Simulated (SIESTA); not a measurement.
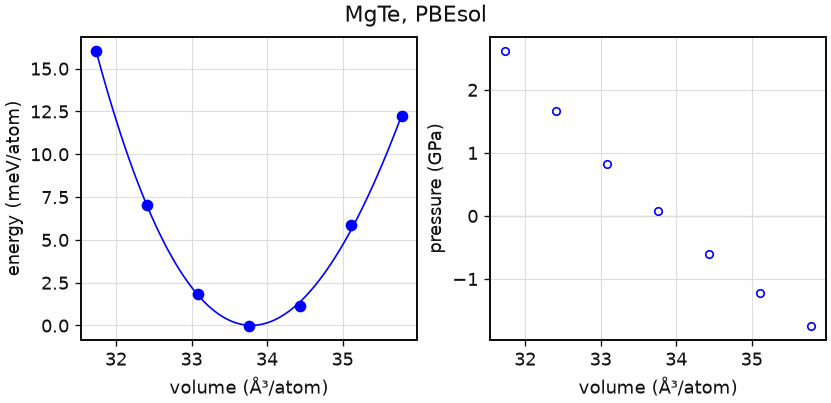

The figure shows the energy and pressure against volume for MgTe, space group F-43m (No. 216).

Cell as given: a = 4.571 Å, b = 4.571 Å, c = 4.571 Å, α = 60.00°, β = 60.00°, γ = 60.00°; 2 atoms.

Calculation (SIESTA 5.4.2): DFT in numerical atomic orbitals with pseudopotentials, no spin polarisation; energies at scaled volumes of the given cell, shape and fractions fixed, counted from the fit's minimum, third-order Birch-Murnaghan fit. Level: PBEsol.

k mesh 7×7×7; occupations Fermi–Dirac; smearing width 0.05 eV; potentials PseudoDojo 0.4 standard, converted to PSML, two zetas on semicore shells; program settings basis DZP, mesh cutoff 800 Ry.

Tabulate the plotted points.

```tsv
volume (Å³/atom)	energy (meV/atom)	pressure (GPa)
31.74	16.02	2.62
32.41	7.04	1.66
33.09	1.84	0.83
33.76	-0.04	0.07
34.44	1.12	-0.61
35.11	5.88	-1.23
35.79	12.20	-1.75
```

Note: mulliken charges mean little with such far-reaching orbitals.

Cost: a run of the PBEsol equation of state behind this (2 atoms in its input) took 1.8 min (wall time) on one thread of AMD EPYC 9R45 (Zen 5). The host was shared, so the time is rough.
